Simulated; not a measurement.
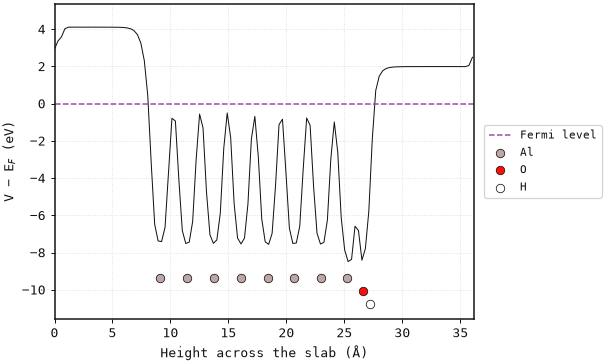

Plane-averaged electrostatic potential energy of an electron across the slab; circles at the bottom mark the heights of the atoms (positions after relaxation).

System: a (001) slab cut from Al (P6_3/mmc), of composition Al8HO (not the bulk's), ended by Al planes, 10 atoms in the cell. Starting structure of the relaxation:

```yaml
crystal:
  lattice:
    - [2.83628, 0.00000, 0.00000]
    - [-1.41814, 2.45629, 0.00000]
    - [0.00000, 0.00000, 36.19376]
  atoms:
    - { symbol: Al, position: [0.33333, 0.66667, 0.23485] }
    - { symbol: Al, position: [0.00000, 0.00000, 0.29924] }
    - { symbol: Al, position: [0.66667, 0.33333, 0.36363] }
    - { symbol: Al, position: [0.00000, 0.00000, 0.42802] }
    - { symbol: Al, position: [0.33333, 0.66667, 0.49190] }
    - { symbol: Al, position: [0.00000, 0.00000, 0.55657] }
    - { symbol: Al, position: [0.66667, 0.33333, 0.62131] }
    - { symbol: Al, position: [0.00000, 0.00000, 0.68701] }
    - { symbol: O, position: [0.50000, 0.00000, 0.72072] }
    - { symbol: H, position: [0.53665, 0.15574, 0.74503] }
```

Level of theory: DFT PBEsol, scalar-relativistic, plane waves, PAW, no spin polarisation, 12×12×1 k mesh, 420 eV cutoff, Gaussian smearing of 0.1 eV.

What is the work function?

Answer. The work function is 1.99 eV at the right face and 4.10 eV at the left.

Do the two faces differ, and what does that say about the slab's dipole?

Answer. The vacuum level is 2.12 eV higher at the left than at the right, so the slab carries a dipole along its normal; the ramp in the vacuum, at or near the edge of the plot, is the dipole correction that keeps each side flat.

How thick are slab and vacuum?

Answer. The outermost atoms are 18.1 Å apart, which leaves 18.1 Å of vacuum in a cell 36.2 Å high.

The electron count is odd and the run has no spin polarisation, so a magnetic state may lie lower.

Cost: the PBEsol relaxation behind this (10 atoms in its input) took 4.4 min on 2 threads of Intel Xeon at 2.7 GHz, with a peak memory of 0.77 GiB. Command: `dft run input.yaml --threads 2 --pin off --max-ram 5120MiB --backend cpu --events-out ev --progress --plain --runs-dir out`. The host was shared with other jobs. The program was a development build.
